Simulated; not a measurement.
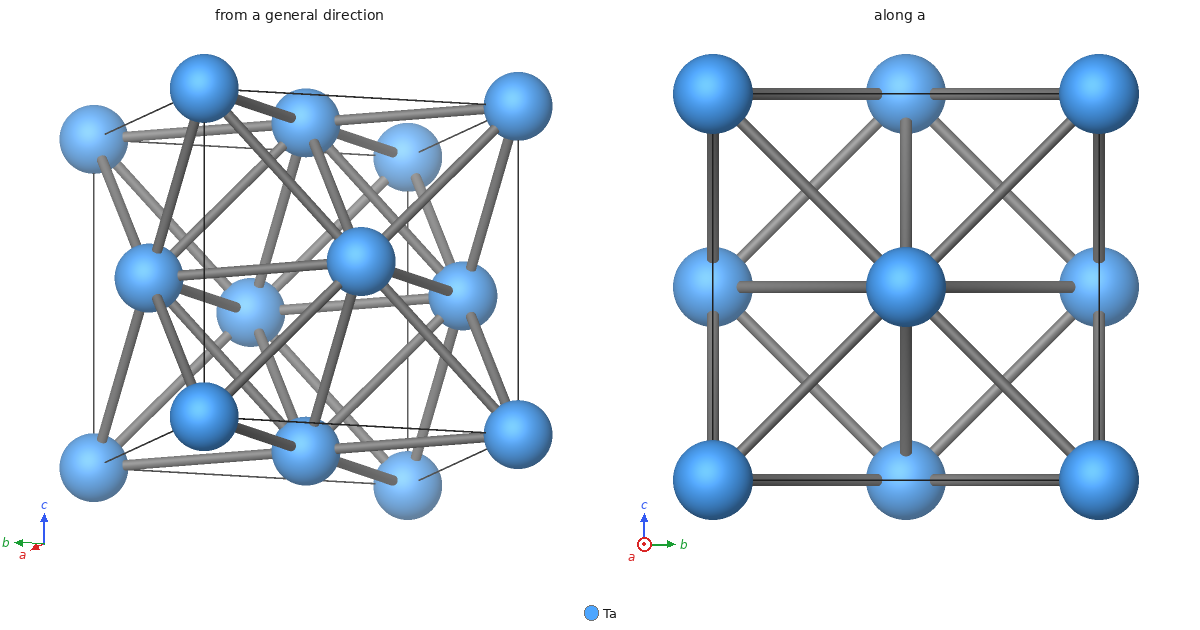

Drawn in the ball-and-stick manner and seen from a general direction and along the a axis. The lines enclose the conventional unit cell; boundary atoms appear with their images.

The cell is given by a = 4.18 Å, b = 4.18 Å, c = 4.18 Å, α = 90.00°, β = 90.00°, γ = 90.00°.

Question: Determine the atoms per cell.

Answer: 4 (tantalum), counting shared atoms by their share.

Question: What lattice type does the structure have?

Answer: Face-centred cubic.

Question: Which space group does it belong to?

Answer: Fm-3m (No. 225), with Ta on 4a.

The model was built from a structure based on an entry of the Crystallography Open Database. Earlier steps of the study may have refined or changed the cell and positions. The program was used for an electronic-structure calculation on it.

Time and hardware: the PBEsol single point behind this took 7.1 s of wall time on one thread of Arm Neoverse V1, with a peak memory of 0.38 GiB. The host was shared, so the time is rough. The program was a development build.
